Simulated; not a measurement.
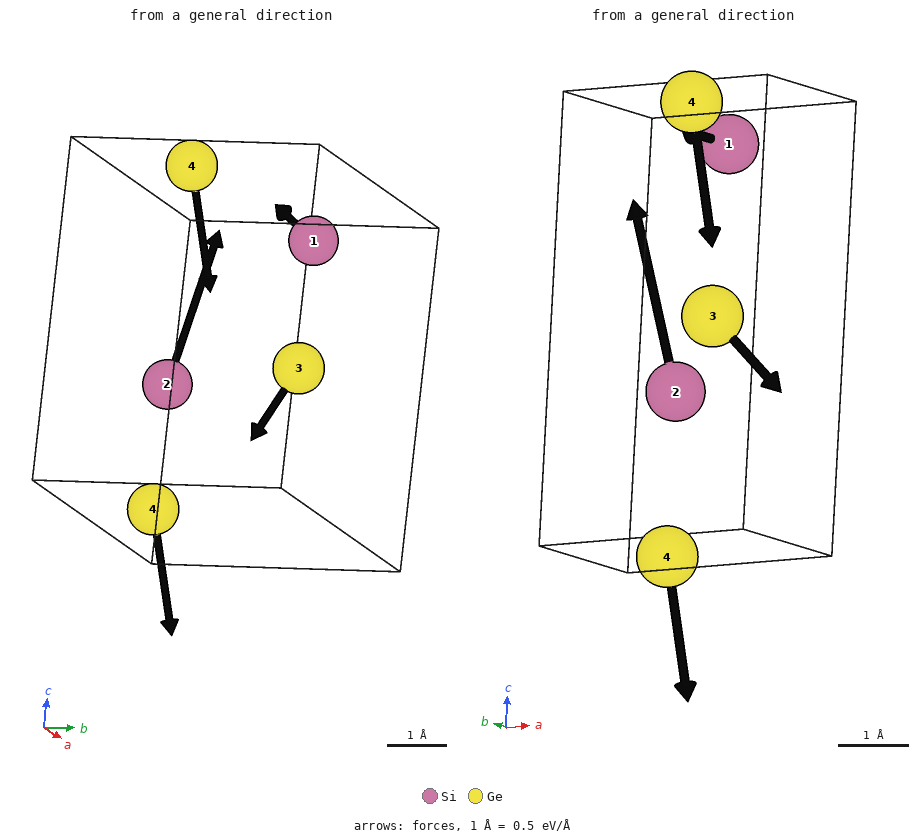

A spheres-only picture of a crystal structure, seen from two general directions. The cell (the run's own, in a reduced setting) is outlined; an atom on or near a face, edge or corner is repeated at each equivalent position. The arrows are the computed forces on the atoms.

System: SiGe. All computed values are from DFT r2SCAN, scalar-relativistic, plane waves, PAW. Settings: E_cut = 500 eV, k-points about 0.24 Å⁻¹ apart, Gaussian smearing of 0.05 eV, no spin polarisation.

**Are the atoms in equilibrium?**

No. The atoms still feel forces of up to about 1.2 eV/Å, far above a usual threshold of 0.01 to 0.03 eV/Å.

**Which atom feels the largest force?**

Si2, about 1.2 eV/Å.

**On average, how strongly is each element pushed?**

Mean magnitudes: about Si 0.8 eV/Å, Ge 0.74 eV/Å.

The initial geometry was a structure listed in the Materials Project. The cell was then strained or its atoms displaced on purpose. It was the input of a calculation with the program.

Cost: the r2SCAN single point behind this (4 atoms in its input) took 1.9 min on 2 threads of Intel Xeon at 2.5 GHz (Skylake/Cascade Lake), with a peak memory of 1 GiB. The host was shared, so the time is rough. The program was a development build.
